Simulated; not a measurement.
System: Cr.

The calculation's input:

```
crystal:
  lattice:
    - [1.147050505, -2.46702512, 0.0]
    - [1.147050505, 2.46702512, 0.0]
    - [0.0, 0.0, 4.06431074]
  atoms:
    - { symbol: Cr, position: [0.87053258, 0.12946742, 0.75], spin: 3.0 }
    - { symbol: Cr, position: [0.12946742, 0.87053258, 0.25], spin: 3.0 }
hamiltonian:
  xc: pbe
  pseudopotentials: { kind: paw }
magnetization:
  spin_polarized: true
kpoints:
  mp_grid: { grid: [10, 10, 5] }
scf:
  occupations: { method: fermi_dirac, width: 0.05 }
output:
  forces: true
  stress: true
  eigenvalues: true
  write_density: true
  write_potential: true
  elf: true
  volumetric_format: npy
```

Launched as:

```sh
dft run input.yaml --threads 2 --pin off --max-ram 5632MiB --backend cpu --events-out ev --progress --plain --runs-dir out
```

Below, planes, directions and counts refer to the conventional cell (a = 2.29 Å, b = 4.93 Å, c = 4.06 Å, α = 90.00°, β = 90.00°, γ = 90.00°).

Space group Cmcm; a structure from a database of computed crystals, not necessarily the ambient phase; computed pressure about 7 GPa in this cell; the program warned that a starting moment wasn't kept; spin-polarised, but the moments vanished.

Method: Kohn-Sham DFT of a periodic cell, PBE, built-in PAW.

> Predict the valence pseudo-density and electron localisation function between the atoms.

Cr–Cr (2.29 Å): the density is about 0.51 e/Å³ at the midpoint; the ELF is about 0.25 at the midpoint: no localised pair shows between them.

> Does the calculation give a band gap?

It has no gap at the Fermi level at this level of theory.

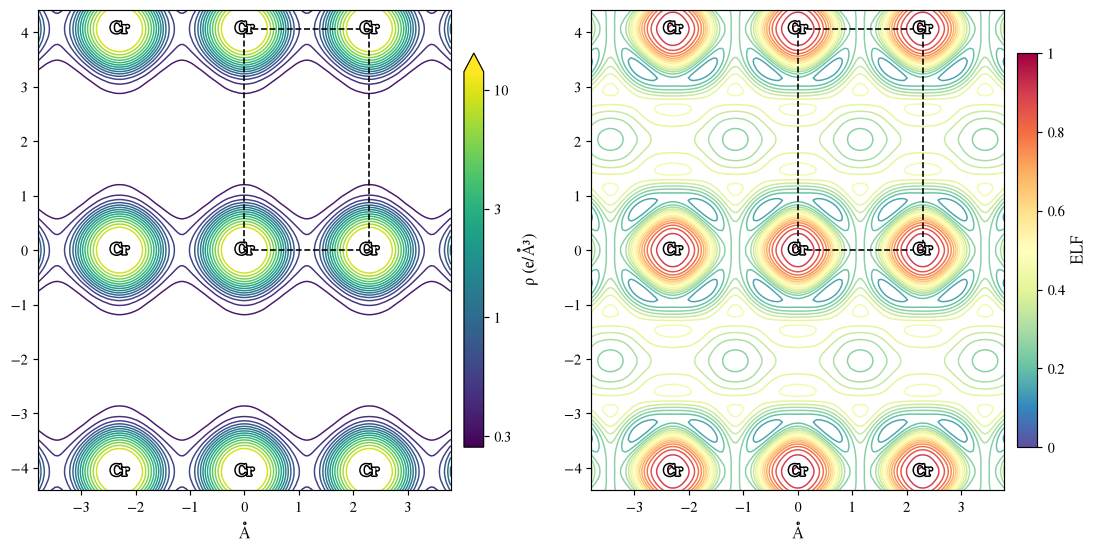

Computed valence pseudo-density and electron localisation function on the (010) plane of the conventional cell, in this order. 

In a PAW calculation such maps are meaningful between the atoms, not at the nuclei.

Time and hardware: the PBE single point behind this (2 atoms in its input) took 4.5 s (wall time) on 2 threads of Arm Neoverse V2, with a peak memory of 0.37 GiB. The host was shared with other jobs. The program was a development build.
